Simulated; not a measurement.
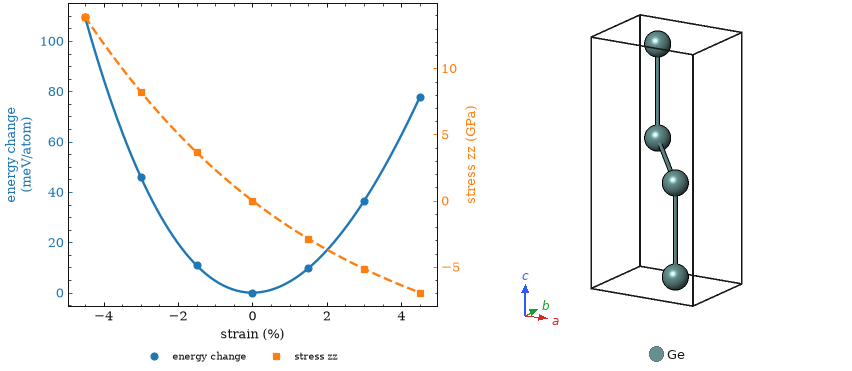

The plot gives the computed energy change and stress zz against strain for Ge, space group P6_3/mmc (No. 194). The cell is drawn beside the plot.

Cell as given: a = 3.996 Å, b = 3.996 Å, c = 6.603 Å, α = 90.00°, β = 90.00°, γ = 120.00°; 4 atoms.

Calculation: energy, stress and cell of a relaxed crystal along a series of strains, atoms and what the cell freedom names relaxed within the symmetry; stress is positive in compression; plane waves with PAW datasets, Γ-centred k mesh; energies extrapolated to zero smearing. Level: r2SCAN, no spin polarisation.

wave cutoff 500 eV; k mesh 12×12×6; occupations Gaussian; smearing width 0.01 eV; strain kind isotropic; cell freedom cell held, all vectors scaled.

Is the starting structure at a minimum along this coordinate?

Answer. Yes: the energy rises on both sides of the starting structure, which is therefore a minimum along this path.

What does the stress zz do across the range?

Answer. It falls from 13.90 GPa at strain −4.5 % to −6.95 GPa at 4.5 %, and changes sign near 0.0 %.

Keep in mind: a crossing between the sampled k points may be missed; the gap is small or closes, and spin-orbit coupling could change it; narrow smearing for a metal.

The computed values:

| strain (%) | energy change (meV/atom) | stress zz (GPa) |
| --- | --- | --- |
| −4.5 | 110 | 13.90 |
| −3.0 | 46 | 8.23 |
| −1.5 | 11 | 3.65 |
| 0.0 | 0 | 0.00 |
| 1.5 | 10 | −2.88 |
| 3.0 | 36 | −5.15 |
| 4.5 | 78 | −6.95 |

Wall-clock times with 4 atoms in the input: r2SCAN single point, 46 s; r2SCAN relaxation (6 runs), 95 s to 2 min each. They ran on one thread of Intel Xeon at 2.5 GHz (Skylake/Cascade Lake). Launch command: `dft run input.yaml --threads 1 --pin off --max-ram 2560MiB --backend cpu --events-out ev --progress --plain --runs-dir out`. The times give a sense of scale, and aren't a controlled comparison. The hosts were shared, and the program was a development build.
